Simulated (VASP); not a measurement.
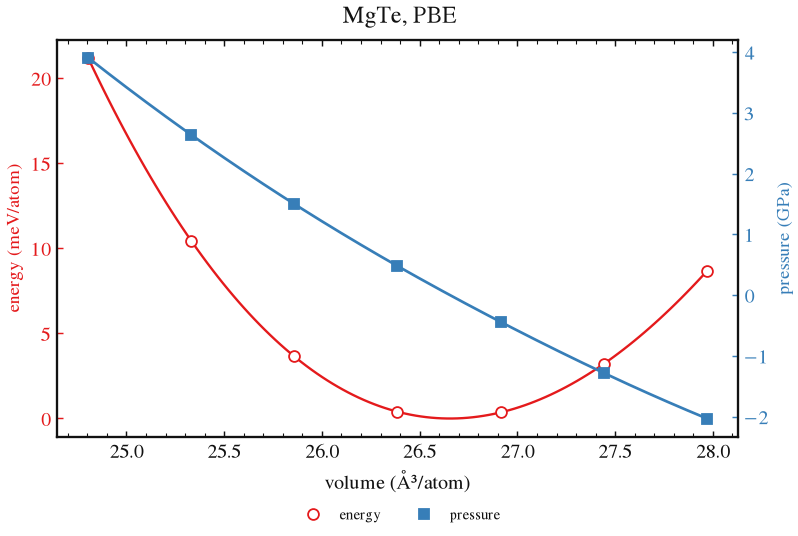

The figure shows the energy and pressure against volume for MgTe, space group P6_3/mmc (No. 194).

Cell as given: a = 4.214 Å, b = 4.214 Å, c = 6.862 Å, α = 90.00°, β = 90.00°, γ = 120.00°; 4 atoms.

Method: plane-wave DFT, no spin polarisation; energies at scaled volumes of the given cell, shape and fractions fixed, counted from the fit's minimum, third-order Birch-Murnaghan fit (VASP 6.6.1). Level: PBE.

```json
{"setting": "k mesh", "value": "7×7×4"}
{"setting": "occupations", "value": "Fermi–Dirac"}
{"setting": "smearing width", "value": "0.05 eV"}
{"setting": "potentials", "value": "VASP PAW PBE potentials, recommended"}
{"setting": "wave cutoff", "value": "520 eV"}
```

Give the values behind the plot as a table.

| volume (Å³/atom) | energy (meV/atom) | pressure (GPa) |
| --- | --- | --- |
| 24.80 | 21.21 | 3.91 |
| 25.33 | 10.45 | 2.64 |
| 25.86 | 3.65 | 1.50 |
| 26.39 | 0.40 | 0.48 |
| 26.91 | 0.36 | −0.44 |
| 27.44 | 3.21 | −1.28 |
| 27.97 | 8.66 | −2.03 |

Note: the atomic fractions, and in a volume scan the shape, are frozen while scaling, which makes layered, chain and framework solids too stiff.

Wall-clock times with 4 atoms in the input: PBE equation of state (7 runs), 25 s to 3.4 min each; PBE single point, 35 s. They ran on one MPI rank of Intel Xeon Platinum 8488C (Sapphire Rapids). Launch command: `mpirun -np 1 vasp_std > vasp.out`. Each time covers all that its run computed. The hosts were shared with other jobs.
